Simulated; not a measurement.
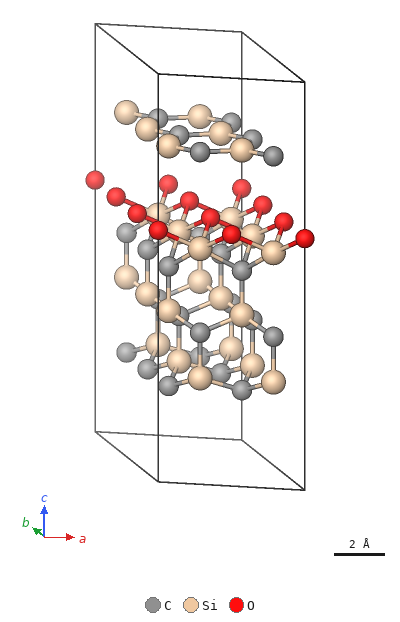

**Figure 1.** The structure (ball-and-stick view of the 2 × 3 repeat of the cell, with the vacuum cut short, seen slightly off an axis).

**Run report: Si₄C₄O, single-point calculation (part 1 of 2)**

The run: single-point calculation of Si₄C₄O (slab, 9 atoms in the cell). Method and program: DFT, PBEsol, plane waves, PAW, spin-polarised.

The structure derives from an entry of the Crystallography Open Database. Figures and captions count atoms from 1; the log counts them from 0 in places.

Input file:
```yaml
crystal:
  lattice:
    - [3.0751950066, 0.0, 0.0]
    - [-1.5375975033, 2.6631969973, 0.0]
    - [0.0, 0.0, 27.1992617105]
  atoms:
    - { symbol: C, position: [0.3333333333, 0.6666666667, 0.3125084824] }
    - { symbol: Si, position: [0.6666666667, 0.3333333333, 0.3355609988] }
    - { symbol: C, position: [0.6666666667, 0.3333333333, 0.4053081861] }
    - { symbol: Si, position: [0.3333333333, 0.6666666667, 0.4283607025] }
    - { symbol: C, position: [0.3333333333, 0.6666666667, 0.4965833143] }
    - { symbol: Si, position: [0.6666666667, 0.3333333333, 0.5347562064] }
    - { symbol: C, position: [0.6666666667, 0.3333333333, 0.6833106509] }
    - { symbol: Si, position: [0.3333333333, 0.6666666667, 0.6820587518] }
    - { symbol: O, position: [0.0, 0.0, 0.5671977722], spin: 2.0 }
basis:
  ecutwfc: 500
kpoints:
  mp_grid: { grid: [9, 9, 1], shift: [0.5, 0.5, 0.0] }
hamiltonian:
  xc: pbesol
scf:
  occupations: { method: gaussian, width: 0.05 }
  convergence: { dr2_threshold: 1.0e-08 }
output:
  forces: true
  eigenvalues: true
magnetization:
  spin_polarized: true
efield:
  axis: 3
  dipole_correction: true
  ramp_width: 0.04
```

Hardware: 2 threads of Arm Neoverse V2, 128 GiB of memory available, shared host.

Launch command:
```bash
dft run input.yaml --threads 2 --pin off --max-ram 5120MiB --backend cpu --events-out ev --progress --plain --runs-dir out
```

The program's output:
```
Warning: crystal.symmetry: narrowed to the stabiliser of the k-point mesh — unitary ops 6 → 2; excluded 4 operations that carry a point of the 9×9×1 mesh (shift [0.5, 0.5, 0]) off the mesh (the run samples exactly the mesh kpoints.mp_grid names, as under crystal.symmetry.detect: false, and its converged state has the mesh's symmetry, not the crystal's; ε∞, the Born charges and the force constants of a linear response (`dielectric:` by the response, `phonons.method: dfpt`) are averaged over those of the crystal's operations that the state keeps within a tolerance, where `mesh_tensors`, `unaveraged_element` or `gamma_mean_max_change_ev_ang2` stands beside them; a row that `dielectric.field_direction` solves alone is averaged likewise, with nothing beside; a Γ-centred mesh of equal divisions is mapped onto itself by every operation and keeps the whole group, as does a half-shifted one under kpoints.further_shifts: images)
Engine: dft, aarch64-unknown-linux-gnu
Pseudopotentials: kind: paw
Pseudopotential: C, paw, valence charge 4, recommended cutoff 420 eV (normal), C.paw
Pseudopotential: Si, paw, valence charge 4, recommended cutoff 420 eV (normal), Si.paw
Pseudopotential: O, paw, valence charge 6, recommended cutoff 420 eV (normal), O.paw
Functional definition: PBEsol
  exchange = pbesol_x
  correlation = pbesol_c
Crystal: 9 atoms, lattice volume = 222.758 Å³
Basis set: ecut = 500 eV, 5715 PW (Γ), exchange–correlation on 48×48×400 points (8 copies of the dense FFT grid, shifted against one another)
Bands: 29, of which v1, the nominal top of the filled ones, is band 19 counted from 1 (18 counted from 0)
Symmetry: 2 space group operations
k-points: 25 of 81 (time reversal used)
Non-local potential: C, projectors of the file, l = 0: 2, l = 1: 2, l = 2: 1
Non-local potential: Si, projectors of the file, l = 0: 2, l = 1: 2, l = 2: 2
Non-local potential: O, projectors of the file, l = 0: 2, l = 1: 2, l = 2: 1
PAW form: soft (Blöchl's): semilocal exchange-correlation on the pseudo side does not see the compensation charge
PAW frozen core: C, regenerated for the run's functional, and the local potential with it (the file was generated under x = pbe(κ = 0.804, μ = 0.2195149727645171), c = pbe(β = 0.06672455060314922))
PAW frozen core: Si, regenerated for the run's functional, and the local potential with it (the file was generated under x = pbe(κ = 0.804, μ = 0.2195149727645171), c = pbe(β = 0.06672455060314922))
PAW frozen core: O, regenerated for the run's functional, and the local potential with it (the file was generated under x = pbe(κ = 0.804, μ = 0.2195149727645171), c = pbe(β = 0.06672455060314922))
PAW one-centre angular grid: C, 110 points (default); XC on 64 Gauss nodes
PAW one-centre angular grid: Si, 110 points (default); XC on 64 Gauss nodes
PAW one-centre angular grid: O, 110 points (default); XC on 64 Gauss nodes
Starting moments: Σ|m| = 2 μB on 1 of 9 sites
Initial wavefunctions: pseudopotential atomic-orbital guess
Functional: x = pbesol(κ = 0.804, μ = 0.12345679012345678), c = pbesol(β = 0.046)
```

The run behind this (9 atoms in its input) took 43 s on 2 threads of Arm Neoverse V2. The machine was shared, and the program was a development build.
